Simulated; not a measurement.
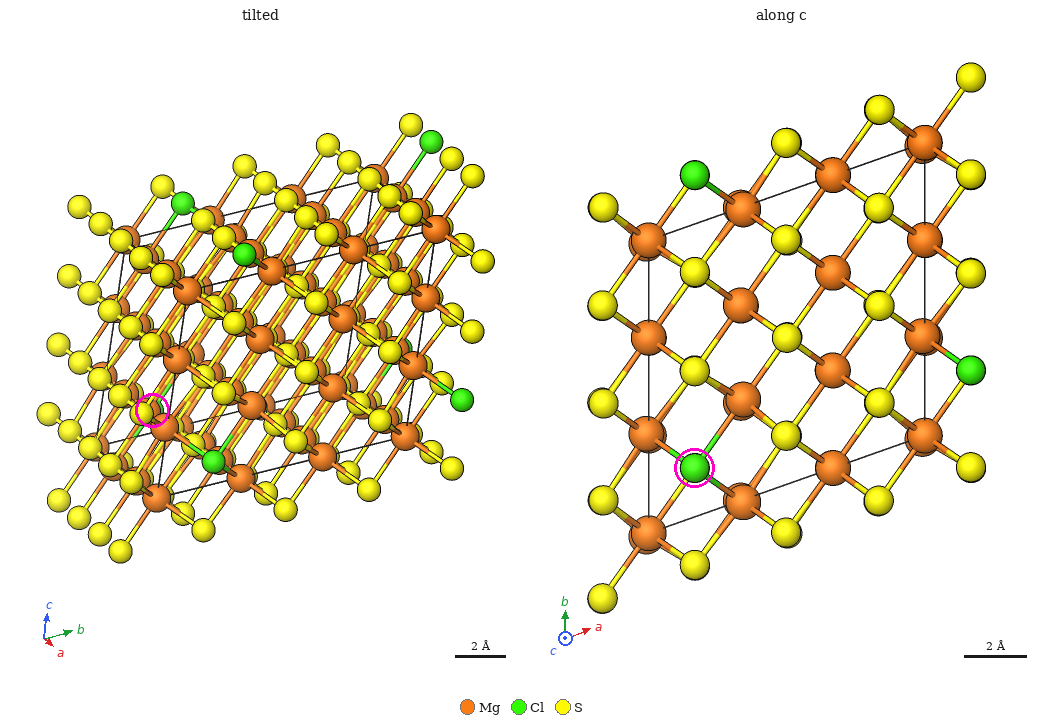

The figure gives a ball-and-stick picture of the atoms, viewed slightly off an axis and along the c axis. The wireframe shows the simulation cell. Neighbours across the faces are drawn wherever a bond reaches them.

The composition is Mg₂₇S₂₆Cl.

Q: How many neighbours does S have, and of what kind?

A: Six Mg in an octahedral arrangement at about 2.5 to 2.6 Å.

Q: How far does the bonding extend?

A: The bonds build a three-dimensional framework.

Q: State the coordination numbers.

A: Taking the drawn bonds, one finds coordination numbers of Mg 6.

Source of the structure: a structure listed in the Materials Project, repeated into a supercell with a point defect put in. The atoms were relaxed in a fixed cell with DFT, PBE, plane-wave PAW, scalar-relativistic.

The run behind this (54 atoms in its input) needed 3.5 min of wall time on one thread of Arm Neoverse V2, with a peak memory of 1.9 GiB. The host was shared, so the time is rough. The program was a development build.
